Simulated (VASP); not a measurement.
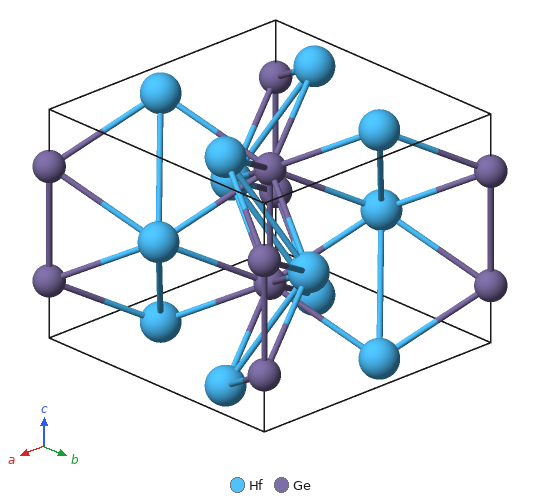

Hf2Ge, space group I4/mcm (No. 140), a = 6.581 Å, b = 6.581 Å, c = 5.293 Å, α = 90.00°, β = 90.00°, γ = 90.00°

| site | Wyckoff | x | y | z |
| --- | --- | --- | --- | --- |
| Hf | 8h | 0.1558 | 0.6558 | 0.5000 |
| Ge | 4a | 0.0000 | 0.0000 | 0.7500 |

Origin: a cell listed in the Materials Project, as set up for an electronic-structure calculation.

Question: Compute the Voronoi cell of each site (no radii): faces and volume.

Answer:
```tsv
site	faces above 1 % of the sphere	volume (Å³)	solid angle by neighbour (%)
Hf	15	20.55	Hf 60 Ge 40
Ge	10	16.21	Hf 80 Ge 20
```

Weighted by multiplicity the volumes add up to the cell volume, 229.2 Å³.

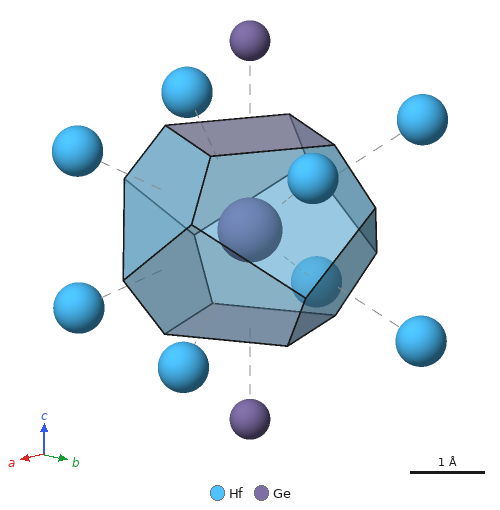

The computed Voronoi cell of Ge, with the neighbours that bound it.

Run time: the PBE single point behind this (6 atoms in its input) took 1.8 min of wall time on one MPI rank of Intel Xeon 6975P-C (Granite Rapids). The command was `mpirun -np 1 vasp_std > vasp.out`. The host was shared, so the time is rough.
